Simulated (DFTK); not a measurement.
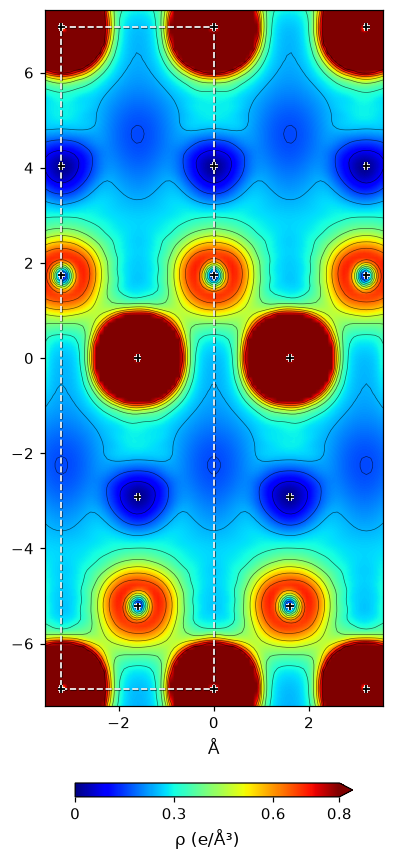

The valence charge density (pseudo) on a plane through atoms (crosses mark nuclei in the plane).

Theory: Kohn-Sham DFT of a periodic cell, PBEsol, dojo.nc.sr.PBEsol.v0_4_1.standard.upf (DFTK 0.8.2).

Candidates:
A. AlBW, a = 3.21 Å, b = 13.92 Å, c = 3.10 Å, α = 90.00°, β = 90.00°, γ = 90.00°. Space group Cmcm; a structure from a database of computed crystals, not necessarily the ambient phase.
B. TaS2, a = 3.35 Å, b = 3.35 Å, c = 5.86 Å, α = 90.00°, β = 90.00°, γ = 120.00°. Space group P-3m1; not relaxed (largest force 1.0 eV/Å); computed pressure about 4 GPa in this cell.
C. SiO2, a = 7.95 Å, b = 7.95 Å, c = 7.85 Å, α = 90.00°, β = 90.00°, γ = 120.00°. Space group R32; a structure from a database of computed crystals, not necessarily the ambient phase.

Which candidate gave the map?

Candidate A: AlBW on the (001) plane of the conventional cell, which holds W, Al and B. Al–B (2.30 Å): the density is about 0.34 e/Å³ at the midpoint. B–W (2.36 Å): ρ is about 0.49 e/Å³ halfway.

Run times: 3 timed runs behind this (PBEsol single point; inputs of 3 to 9 atoms) needed 14 to 19 min of wall time each, on one thread of various Intel Xeon processors. Launch command: `julia --threads=1 run.jl`. The hosts were shared, so the times are rough.
